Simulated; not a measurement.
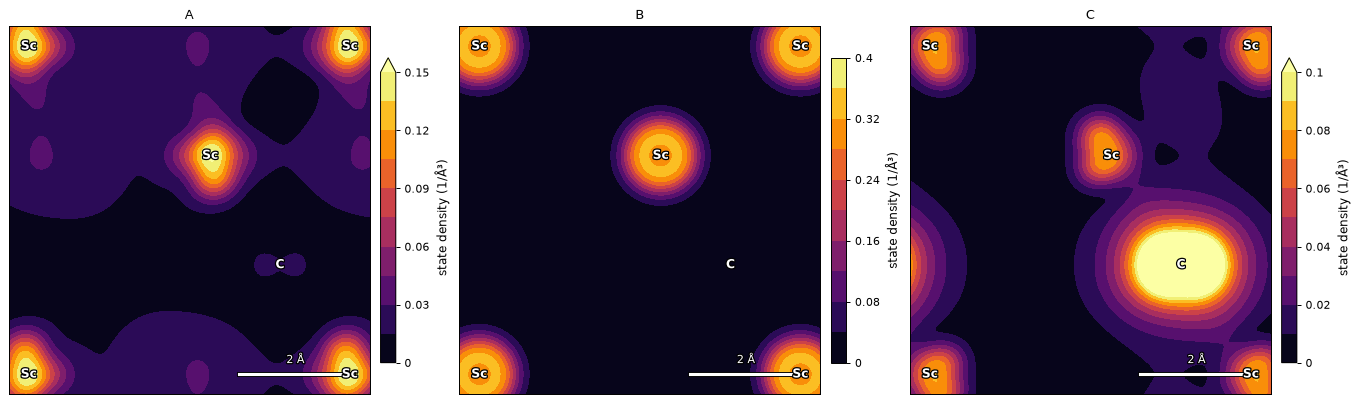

Sc2C: densities of the states in three energy windows, on the (110) plane of the conventional cell.

Space group P-3m1. The cell comes from a database of computed structures, not from a measurement.

These are results of DFT PBE, scalar-relativistic, plane waves, PAW, not measurements.

Core electrons are frozen (PAW), so the fields are smoothed inside the atomic spheres.

### The windows, about the Fermi level, are −28.00 to −27.55 eV, −3.0 to −1.5 eV and −0.25 to +0.25 eV. Which panel shows which?

Panel A: −0.25 to +0.25 eV, the states at the Fermi level, mainly Sc 3d (85 %).
Panel B: −28.00 to −27.55 eV, a separate group of bands (semicore or deep states), mainly Sc 3p (over 95 %).
Panel C: −3.0 to −1.5 eV, the middle third of the occupied valence band, mainly C 2p (55 %) and Sc 3d (35 %).
The characters are Löwdin shares on a minimal set of atomic orbitals.

Of two timed runs behind this (inputs of 3 atoms), the shorter took 3 s of wall time and the longer 22 s, on one thread of Intel Xeon 6975P-C (Granite Rapids). The hosts were shared with other jobs. The program was a development build.
